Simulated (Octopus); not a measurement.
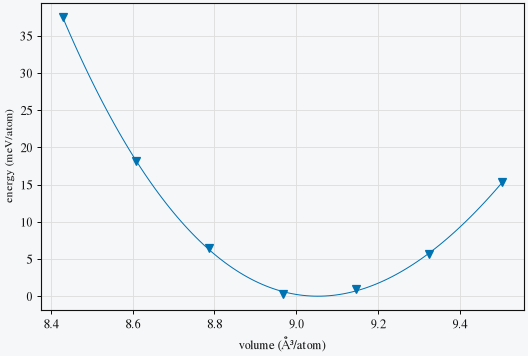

The plot gives the computed energy against volume.

Calculation (Octopus 16.4): DFT on a real-space grid with pseudopotentials, no spin polarisation; energies at scaled volumes of the given cell, shape and fractions fixed, counted from the fit's minimum, third-order Birch-Murnaghan fit. Level: PBEsol.

Question: For which of these solids was it computed?
A. BN, P6_3/mmc (No. 194)
B. BeS, F-43m (No. 216)
C. ZrB₂, P6/mmm (No. 191)
D. ZrC, Fm-3m (No. 225)

Answer: A, BN: energy from 0.35 meV/atom to 37.55 meV/atom, V0 9.053 Å³/atom, B0 241 GPa. The others give: ZrC, energy from 0.03 meV/atom to 80.07 meV/atom, V0 12.74 Å³/atom, B0 226 GPa; ZrB₂, energy from 0.22 meV/atom to 40.06 meV/atom, V0 10.1 Å³/atom, B0 250 GPa; BeS, energy from 0.44 meV/atom to 18.92 meV/atom, V0 14.14 Å³/atom, B0 100 GPa.

For BN, limits of the calculation: the atomic fractions, and in a volume scan the shape, are frozen while scaling, which makes layered, chain and framework solids too stiff.

For ZrB₂, limits of the calculation: the atomic fractions, and in a volume scan the shape, are frozen while scaling, which makes layered, chain and framework solids too stiff.

Time and hardware: 31 of the runs behind this (PBEsol equation of state; inputs of 2 to 4 atoms) took 2 to 56 min of wall time each (median 4.3 min), on one thread of Arm Neoverse V1 or Intel Xeon 6975P-C (Granite Rapids). The hosts were shared, so the times are rough.
